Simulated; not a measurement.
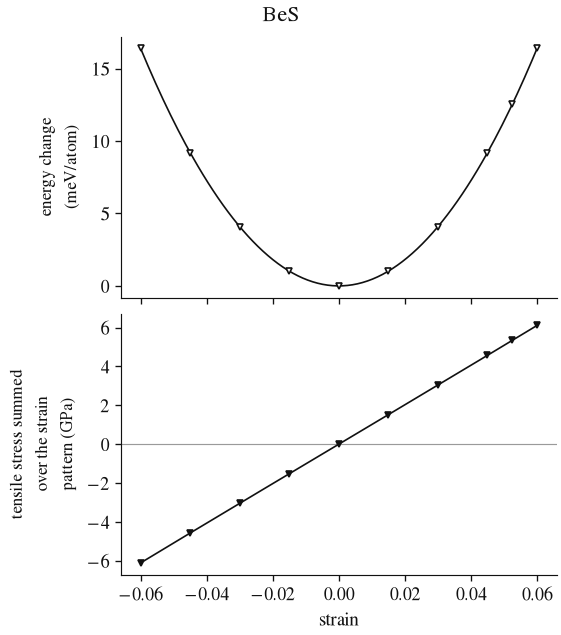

The figure shows the energy change and tensile stress summed over the strain pattern against strain for BeS, space group F-43m (No. 216).

The given structure:
```xyz
2
Lattice="0.0000 2.4250 2.4250 2.4250 0.0000 2.4250 2.4250 2.4250 0.0000" Properties=species:S:1:pos:R:3 pbc="T T T"
Be    0.0000    0.0000    0.0000
S     3.6375    3.6375    3.6375
```

Method: homogeneous strain of a crystal along one Voigt pattern with engineering shear, fractional coordinates fixed, by plane-wave density functional theory with PAW datasets, free energies less that of the undisturbed cell; scalar-relativistic. Level: r2SCAN, no spin polarisation.

wave cutoff 500 eV; k mesh 8×8×8; occupations Gaussian; smearing width 0.05 eV; k shift (0, 0, 0) (mesh steps); start as given; strain pattern (0, 0, 0, 0, 0, 1) (xx yy zz yz xz xy with engineering shear).

The points at strain −0.045, −0.015, 0.03 and 0.06 follow from computed ones by symmetry.

> Is the given structure stable along this path?

Yes: the energy rises on both sides of the starting structure, which is therefore a minimum along this path.

> What does the tensile stress summed over the strain pattern do across the range?

It rises from −6.1 GPa at strain −0.0600 to 6.1 GPa at 0.0600, and changes sign near 0.000.

Note: reference crystal is not relaxed.

Run times: 6 of the runs behind this (r2SCAN single point; inputs of 2 atoms) took 2.5 to 6.5 s of wall time each (median 6.3 s), on one thread (processor not recorded). The program was a development build.
